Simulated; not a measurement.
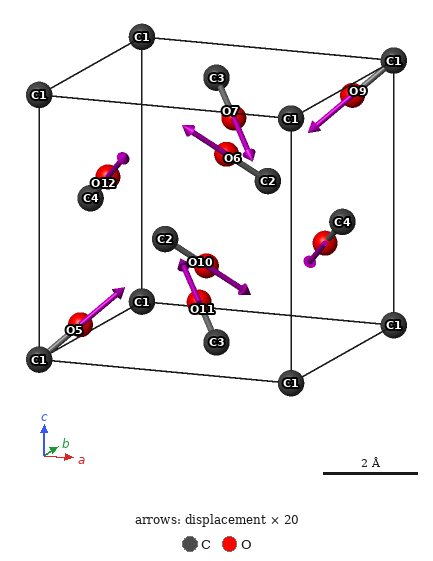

This is a relaxation of crystalline CO2 (built on the database structure type). The starting structure is drawn; purple arrows show the displacements (the part carried along by the change of the cell is left out), magnified 20 times.

Style: ball-and-stick. Shown: the cell of the calculation, slightly off an axis.

Computed with DFT, r2SCAN+rVV10, plane waves, PAW. Set-up: plane-wave cutoff 500 eV; k-point mesh 4 × 4 × 4; occupations fermi dirac; smearing width 0.03 eV; no spin polarisation; cell and atoms relaxed; force threshold 0.01 eV/Å; at most 120 steps.

Which element moves most?

Oxygen: up to 0.063 Å, against 0.000 Å for carbon.

Describe the change and its energy.

The largest moves relative to the cell, 0.063 Å, are those of O atoms. C stays in place. Cell: a = b = c 5.789 → 5.442 Å (−6.0 %). Volume −16.9 %. Some distances before and after: C–O 1.167 → 1.160 Å. The space group stays Pa-3 (No. 205). After 5 accepted moves (8 points after the start) the energy has fallen by 0.169 eV per cell of the calculation. The largest force component goes from 0.34 to 0.00016 eV/Å. Pressure: −2.65 GPa at the start and 0.00 GPa at the end. The line search rejected the trial step at point 2 of the run, counted from 0. The SCF was repeated twice at an unchanged geometry on a basis and grid sized afresh for the cell, which shifted the energy by 19.3 meV per cell of the calculation at most.

Run time: the r2SCAN+rVV10 relaxation behind this (12 atoms in its input) took 46 s on 4 threads of Arm Neoverse V1, with a peak memory of 1 GiB. Command: `dft run input.yaml --threads 4 --pin off --max-ram 4608MiB --backend cpu --events-out ev --progress --plain --runs-dir out`. The host was shared, so the time is rough. The program was a development build.
